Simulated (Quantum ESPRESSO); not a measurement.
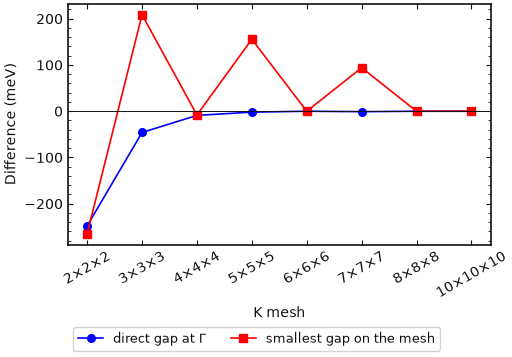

Gaps of BaTiO₃, space group P4mm (No. 99), 5 atoms in the cell (a = 4.000 Å, c = 4.018 Å (tetragonal axes)) as the k mesh is raised, all else fixed. The plot shows differences from the last run, and for the smallest gap from the finest mesh that holds both band edges. Method: PBE, SG15 PBE 1.2, no spin polarisation, no spin-orbit coupling, 952 eV cutoff, Methfessel-Paxton smearing of 0.14 eV (Quantum ESPRESSO).

**Which k mesh is enough for 10 meV?**

The direct gap at Γ starts −248 meV from the last run and stays within 10 meV of it from 4×4×4 on. The smallest gap needs the band edges (A and Γ) on the mesh. The meshes that have them give 1.612 eV (2×2×2), 1.869 eV (4×4×4), 1.877 eV (6×6×6), 1.877 eV (8×8×8) and 1.877 eV (10×10×10), the last being the best value; the others give 2.086 eV (3×3×3), 2.033 eV (5×5×5) and 1.971 eV (7×7×7).

| k mesh | direct gap at Γ (eV) | smallest gap on the mesh (eV) |
| --- | --- | --- |
| 2×2×2 | 1.884 | 1.612 |
| 3×3×3 | 2.086 | 2.086 |
| 4×4×4 | 2.123 | 1.869 |
| 5×5×5 | 2.130 | 2.033 |
| 6×6×6 | 2.132 | 1.877 |
| 7×7×7 | 2.131 | 1.971 |
| 8×8×8 | 2.132 | 1.877 |
| 10×10×10 | 2.132 | 1.877 |

LDA, GGA and most meta-GGA functionals understate gaps.

Time and hardware: 8 timed runs behind this (PBE single point; inputs of 5 atoms) took 18 s to 6.6 min of wall time each (median 88 s), on one thread of Arm Neoverse V1. Launch command: `OMP_NUM_THREADS=1 pw.x -in pw.in > pw.out`. The hosts were shared with other jobs. Quantum ESPRESSO was version 7.5.
